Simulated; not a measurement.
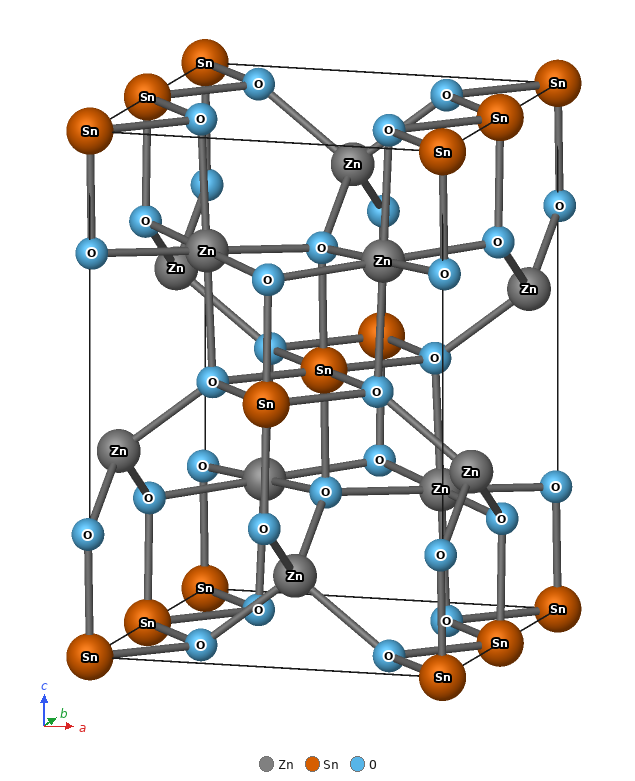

We look at a ball-and-stick model of the crystal slightly off an axis. The frame is the conventional unit cell; atoms at its boundary are shown with their periodic copies.

Zn₂SnO₄, space group Imma (No. 74), a = 5.994 Å, b = 6.235 Å, c = 8.676 Å, α = 90.00°, β = 90.00°, γ = 90.00°. The initial geometry was a structure listed in the Materials Project. Earlier steps of the study, as a rule a relaxation of our own, may have changed the cell and positions, so they can lie some per cent off the listed ones. A calculation with the program used it as input.

This one geometry was computed with an electronic-structure code (DFT, plane waves, PAW) at five levels of theory: PBE0, r2SCAN, HSE06, PBE and PBE with spin-orbit coupling. It was relaxed beforehand with r2SCAN.

Question: Which level gives the highest pressure at this volume, and what does that say about its equilibrium volume?

Answer: Highest: PBE (7.1 GPa) and PBE with spin-orbit coupling (7.0 GPa), which points to the largest equilibrium volume. Lowest, with the smallest volume: PBE0 (-0.1 GPa), r2SCAN (0.0 GPa) and HSE06 (0.1 GPa). Levels within 0.5 GPa of each other can't be told apart.

Question: How does the band gap change with the level of theory?

Answer: PBE: a gap of 1.05 eV, direct; PBE with spin-orbit coupling: a gap of 1.05 eV, direct; r2SCAN: a gap of 1.59 eV, direct; HSE06: a gap of 2.82 eV, direct; PBE0: a gap of 3.52 eV, direct.

Question: Collect the results in a table.

Answer:
| level | cutoff (eV) | k-mesh of the run's cell | gap (eV) | pressure (GPa) |
| --- | --- | --- | --- | --- |
| PBE0 | 420 | 4×4×4 | 3.52 | -0.1 |
| r2SCAN | 500 | 6×6×6 | 1.59 | 0.0 |
| HSE06 | 420 | 4×4×4 | 2.82 | 0.1 |
| PBE | 420 | 6×6×6 | 1.05 | 7.1 |
| PBE with spin-orbit coupling | 420 | 6×6×6 | 1.05 | 7.0 |

Gaps are taken on the k-mesh or band path of each run.

Cost: 5 timed runs behind this (inputs of 14 atoms) took 15 s to 3.4 min of wall time each (median 28 s), on one NVIDIA H100 GPU, with 2 threads of AMD EPYC 7R13 (Zen 3). For example: r2SCAN single point, 15 s; PBE band structure, 15 s; PBE0 single point, 3.1 min; HSE06 single point, 3.4 min. The times give a sense of scale, and aren't a controlled comparison. The hosts were shared with other jobs. The program was a development build.
